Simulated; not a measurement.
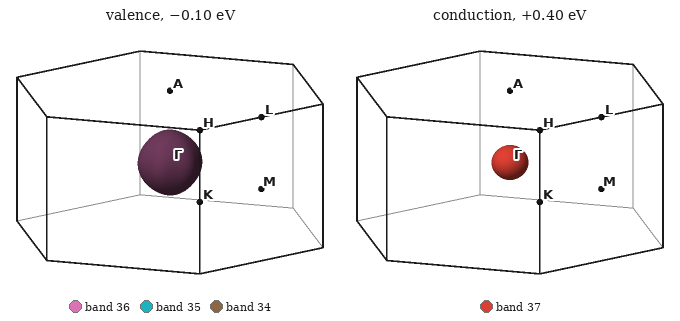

CdTe in space group P6_3mc: constant-energy surfaces at both band edges (energies from each edge).

The calculation used DFT PBE, scalar-relativistic, plane waves, PAW; levels and slopes on a dense k mesh at the converged density. No spin polarisation. k mesh for the levels: 30×30×16. Unrelaxed database geometry. The cell comes from a database of computed structures, not from a measurement.

Masses come from a second pass at points close to the extrema; at the energies drawn a band may no longer be parabolic.

Is the gap direct or indirect, and how large does the calculation make it?

Answer. The gap is direct, 0.69 eV at this level of theory (semilocal functionals give gaps that are too small, and can reorder valleys that lie close).

Give the valleys and their effective masses.

Answer. Valence band (extrema up to 0.10 eV from the edge): one maximum at Γ, two bands meeting there, with masses of 0.064 and 1.24 mₑ along x, 0.064 and 1.25 mₑ along y and 1.23 mₑ along z. Band 36 forms the valence edge; band 35 meets it there and band 34 begins 0.07 eV lower (at Γ).
Conduction band (extrema up to 0.40 eV from the edge): one minimum at Γ, principal masses 0.059, 0.064 and 0.064 mₑ. Band 37 forms the conduction edge.

Where one band's surface lies inside another's, the outer one hides all or part of it.

Spin-orbit coupling, left out here, can change the gap, its kind, the place of the band edges and the masses, since the compound holds Cd and Te.

Run time: the run behind this (4 atoms in its input) needed 2.5 min on one thread of AMD EPYC 9R45 (Zen 5), with a peak memory of 2.2 GiB. The command was `dft run input.yaml --threads 1 --pin off --max-ram 3072MiB --backend cpu --events-out ev --progress --plain --runs-dir out`. The host was shared, so the time is rough. The program was a development build.
